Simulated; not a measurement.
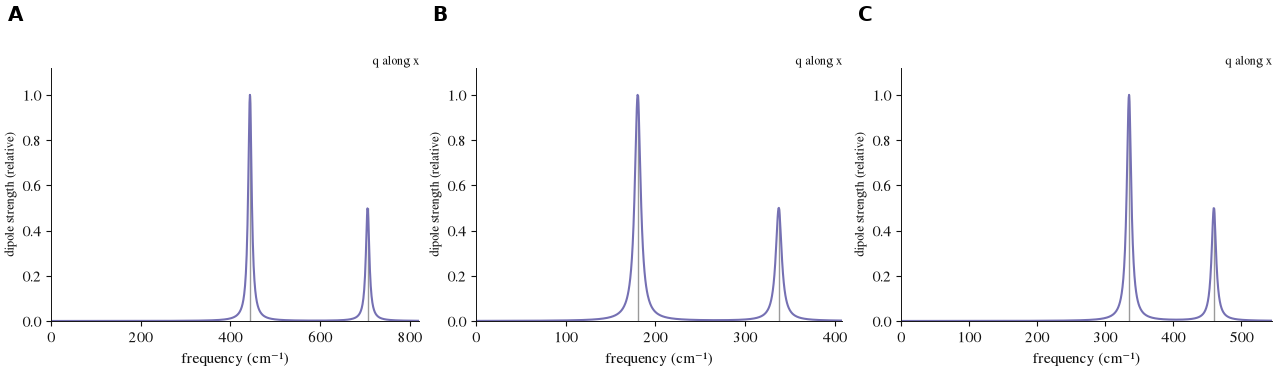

Each panel shows the polar optical modes, transverse and longitudinal, approaching the zone centre along x for one of these solids: BaF₂, Fm-3m (No. 225), 19.3 Å³/atom; Li₂O, Fm-3m (No. 225), 8.0 Å³/atom; Li₂S, Fm-3m (No. 225), 15.1 Å³/atom.

Computed with an electronic-structure code: optical phonons of an insulator on the approach to the zone centre along x, y and z with the field of polar modes, imaginary frequencies are negative; plane waves with PAW datasets. Level: PBEsol, no spin polarisation.

**Which panel belongs to which solid?**

A is Li₂O (strongest line at 443.6, highest clear line at 705.9 cm⁻¹); B is BaF₂ (strongest line at 180.3, highest clear line at 337.5 cm⁻¹); C is Li₂S (strongest line at 334.9, highest clear line at 459.5 cm⁻¹).

Run times: 3 timed runs behind this (PBEsol phonon) needed 9.7 to 40 s of wall time each, on one thread of AMD EPYC 9R45 (Zen 5) or Arm Neoverse V1. The hosts were shared, so the times are rough. The program was a development build.
